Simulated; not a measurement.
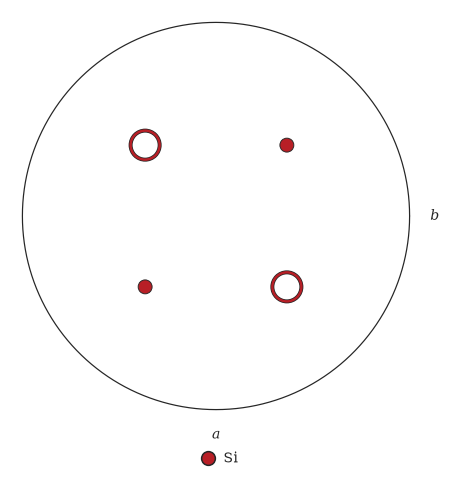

Directions from one carbon atom at (0, 0, 0) to its bonded neighbours, in stereographic projection down c (filled: above the plane of the page or in it, open: below). Crystal: SiC, the input geometry of an electronic-structure calculation (not necessarily at equilibrium). All values are computed from the atomic coordinates in the standard setting (tolerance 0.002 Å).

Neighbours are counted up to 2.17 Å for Si.

```
CELL_PARAMETERS angstrom
4.35610 0.00000 0.00000
0.00000 4.35610 0.00000
0.00000 0.00000 4.35610
ATOMIC_POSITIONS crystal
Si 0.25000 0.25000 0.75000
C 0.00000 0.00000 0.00000
Si 0.25000 0.75000 0.25000
C 0.00000 0.50000 0.50000
Si 0.75000 0.25000 0.25000
C 0.50000 0.00000 0.50000
Si 0.75000 0.75000 0.75000
C 0.50000 0.50000 0.00000
```

> How many neighbours are there, and at what angles?

4: 4 Si at 1.89 Å. Angles between bonds: 109° (6×).

> What is the site's symmetry in the crystal?

Point group -43m (Td), order 24: three −4 axes, four threefold axes, six mirror planes. In F-43m (No. 216) this is Wyckoff position 4a.

Run time: the calculation behind this (2 atoms in its input) took 2.6 min (wall time) on one NVIDIA H100 GPU, with 4 threads of AMD EPYC 7R13 (Zen 3). The host was shared, so the time is rough. The program was a development build.
